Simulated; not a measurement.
**WC: a failed or faulty run and its cure**

System: WC (Fm-3m, 2 atoms in the cell).
Method of run A: DFT, PBEsol, plane waves, PAW.

The structure derives from a Materials Project entry. Text and figures count atoms from 1; the logs count them from 0 in places.

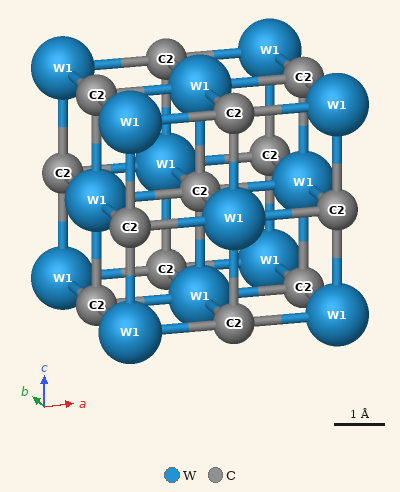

The input geometry (ball-and-stick view of the cell 4 times as large as that of the calculation, set on its symmetry axes, seen slightly off an axis; atoms are numbered from 1 in the order of the input). Near neighbours in the crystal (not all of them lie inside the picture): W has 6 C at 2.19 Å; C has 6 W at 2.19 Å.

## Input file, run A
```yaml
crystal:
  lattice:
    - [0.0, 2.192684, 2.192684]
    - [2.192684, 0.0, 2.192684]
    - [2.192684, 2.192684, 0.0]
  atoms:
    - { symbol: W, position: [0.0, 0.0, 0.0] }
    - { symbol: C, position: [0.5, 0.5, 0.5] }
hamiltonian:
  xc: pbesol
  pseudopotentials: { kind: paw }
kpoints:
  mp_grid: { grid: [10, 10, 10] }
scf:
  occupations: { method: fermi_dirac, width: 0.3 }
  n_extra_bands: 0
  max_iter: 50
output:
  forces: true
  stress: true
  eigenvalues: true
relax:
  f_tol: 0.01
  max_steps: 40
  cell: { stress_tol: 0.05 }
```

Launched with:
```bash
dft run input.yaml --threads 2 --pin off --max-ram 5632MiB --backend cpu --events-out ev --progress --plain --runs-dir out
```

Hardware: 2 threads of Intel Xeon (Granite Rapids), 192 GiB of memory available, shared host.

## Output (run A)
```
Error: inconsistent input (scf.n_extra_bands, scf.occupations.method): n_bands = 9 leaves no empty band above the 9 bands per channel that the deck's 18 electrons occupy, and the occupations search for the Fermi level (a smearing at a finite width, or tetrahedra): a level found among occupied bands alone can fill a metal as an insulator; raise scf.n_extra_bands until at least 10 bands are solved (omitted, it auto-derives to 14) (see scf.n_extra_bands in the input reference)
```

### What should be changed in this input?

The input was spoiled on purpose: too few bands (`scf.n_extra_bands` and `scf.occupations`). Smearing needs empty bands above the Fermi level. The program refused the input: “inconsistent input (scf.n_extra_bands, scf.occupations.method): n_bands = 9 leaves no empty band above the 9 bands per channel that the deck's 18 electrons occupy, and the occupations search for the Fermi level (a smearing at a finite width, or tetrahedra): a level found among occupied bands alone can fill a metal as an insulator …”

A run of the same system that converges differs from this input as follows (lines with − go, lines with + come):
```diff
-  occupations: { method: fermi_dirac, width: 0.3 }
-  n_extra_bands: 0
-  max_iter: 50
+  occupations: { method: fermi_dirac, width: 0.05 }
```

## Output, shortened to warnings, some set-up lines, iterations and results (run B)
```
Basis set: ecut = 420 eV, 411 PW (Γ), exchange–correlation on 48×48×48 points (8 copies of the dense FFT grid, shifted against one another)
Symmetry: 48 space group operations
k-points: 47 of 1000
Initial density: superposition of atomic densities (neutral atoms: chi_scale 0, normalization atom), corrected by the library's trained network
[...]
SCF iter   1: F=—  HF=-10502.827110 eV  |F-HF|=—  |Δ(HF+E_count)|=         —  Δρ=7.03e-3  dr2=9.25e-3  ethr=1.77e-3  ⟨swp⟩=5.2  Hψ=6865  notcnv=0  defer=44
SCF iter   2: F=—  HF=-10502.825500 eV  |F-HF|=—  |Δ(HF+E_count)|=   1.61e-3  Δρ=3.21e-3  dr2=1.99e-3  ethr=5.14e-5  ⟨swp⟩=1.1  Hψ=1179  notcnv=0  defer=60
SCF iter   3: F=—  HF=-10502.825229 eV  |F-HF|=—  |Δ(HF+E_count)|=   2.70e-4  Δρ=3.35e-4  dr2=1.44e-5  ethr=1.10e-5  ⟨swp⟩=1.7  Hψ=801  notcnv=0  defer=60
SCF iter   4: F=—  HF=-10502.825223 eV  |F-HF|=—  |Δ(HF+E_count)|=   6.51e-6  Δρ=6.86e-5  dr2=6.77e-7  ethr=8.01e-8  ⟨swp⟩=1.9  Hψ=854  notcnv=0  defer=60
SCF iter   5: F=-10502.825223 eV  HF=-10502.825223 eV  |F-HF|=3.55e-10  |Δ(HF+E_count)|=   1.28e-8  Δρ=6.93e-6  dr2=3.84e-9  ethr=3.76e-9  ⟨swp⟩=2.0  Hψ=883  notcnv=0  …
[... 50 lines ...]
SCF iter   5: F=-10502.844198 eV  HF=-10502.844198 eV  |F-HF|=3.64e-12  |Δ(HF+E_count)|=  7.28e-12  Δρ=3.26e-8  dr2=2.10e-13  ethr=1.00e-12  ⟨swp⟩=1.0  Hψ=799  notcnv=0
SCF iter   6: F=-10502.844198 eV  HF=-10502.844198 eV  |F-HF|=1.82e-12  |Δ(HF+E_count)|=  1.82e-12  Δρ=2.46e-8  dr2=1.20e-13  ethr=1.00e-12  ⟨swp⟩=1.0  Hψ=799  notcnv=0
SCF iter   7: F=-10502.844198 eV  HF=-10502.844198 eV  |F-HF|=3.64e-12  |Δ(HF+E_count)|=  3.64e-12  Δρ=8.69e-9  dr2=1.51e-14  ethr=1.00e-12  ⟨swp⟩=2.4  Hψ=2248  notcnv=0
SCF 7 converged in 7 iterations: F = -10502.844198 eV  dr2 = 1.51e-14
relax step   7: F+E_penalty+E_count = -10502.84419845 eV  Δ(F+E_penalty+E_count) = -3.638e-12 eV  max|allowed force component| = 1.841e-30 eV/Å  Δτ_max = 0.0000 Å  P = -0.000 …
basis re-selected at this cell: Δ(F+E_penalty+E_count) = -3.638e-12 eV, ΔP = -0.000 GPa vs the last step (what re-selecting the basis moved, of the pressure what is left beyond the Pulay correction that the steps carried, after the strain that the cell walked since its last selection, with what the …
SCF converged after 7 iterations
Free energy (F): -10502.844198 eV
Harris-Foulkes:  -10502.844198 eV  (|F-HF|=3.64e-12)
Internal energy: -10502.837966 eV  (E = F + TS)
E sigma→0 (E₀):  -10502.841082 eV
Entropy (-TS):   -0.006233 eV (-3.116 meV/atom)
Fermi energy:    22.361837 eV
--- Per-component energies (eV) ---
  E_band       = -52.903432
  E_kinetic    = 543.375943
  E_local      = -642.212864  (includes V_loc(G=0)·N_el)
  E_nonlocal   = 29.090223
  E_hartree    = 225.351605
  E_xc         = -314.558637
  E_vxc        = -300.104559  (∫ρ·V_xc dr)
  E_paw        = -8531.175585  (= ΣΔE_a)
  E_vpaw       = -133.755317  (= ΣTr[D̂ρ^β])
  E_aug_tail   = -0.000070  (compensation charges beyond the density's cutoff)
  E_ewald      = -1812.951474
  E_core_change = 0.242893  (= ΣΔE_core)
  E_smearing   = -0.006233  (= −TS)
  E_closure    = -0.000000  (closes the sum)
  Σ components = -10502.844198   (vs F -10502.844198, Δ=0.00e0)
--- Forces (eV/Å), atoms counted from 1 ---
  atom   1  W     -0.00000000     0.00000000    -0.00000000
  atom   2  C      0.00000000    -0.00000000     0.00000000
  max |Σ_I F_I| component: 1.84e-30 eV/Å
--- Stress (GPa, compression-positive) ---
       -0.000235      -0.000000      -0.000000
       -0.000000      -0.000235      -0.000000
       -0.000000      -0.000000      -0.000235
  P = ⅓ Tr σ = -0.0002 GPa (-0.002 kbar)
--- Relaxed structure (5 steps of the walk, 5 accepted, 2 SCFs on fresh bases) ---
  F+E_penalty+E_count = -10502.84419845 eV   max|allowed force component| = 1.841e-30 eV/Å   (the final SCF, on the basis selected at the relaxed cell)
  cell:  # Å, volume = 20.5044 Å³
    - [-1.1719355675659858e-33, 2.1723968487035976, 2.1723968487035976]
    - [2.1723968487035976, -8.82136283195049e-34, 2.1723968487035976]
    - [2.1723968487035976, 2.1723968487035976, 1.716503453581702e-33]
  atoms:
    - { symbol: W, position: [-1.372411865138621e-36, 1.6011471759958616e-36, 1.14367655428073e-36] }
    - { symbol: C, position: [0.5, 0.5, 0.5] }
```

## The two runs side by side

| quantity | run A | run B |
| --- | --- | --- |
| outcome | refused | converged |
| free energy per atom (eV) | – | −5251.4221 |
| gap on the mesh (eV) | – | 0.00 |
| pressure (GPa) | – | 0.00 |
| volume per atom (Å³) | – | 10.25 |
| largest force (eV/Å) | – | 0.000 |
| SCF iterations | – | 46 |
| irreducible k-points | – | 47 |

Notes on run B: Spin–orbit coupling is left out, which matters for W.
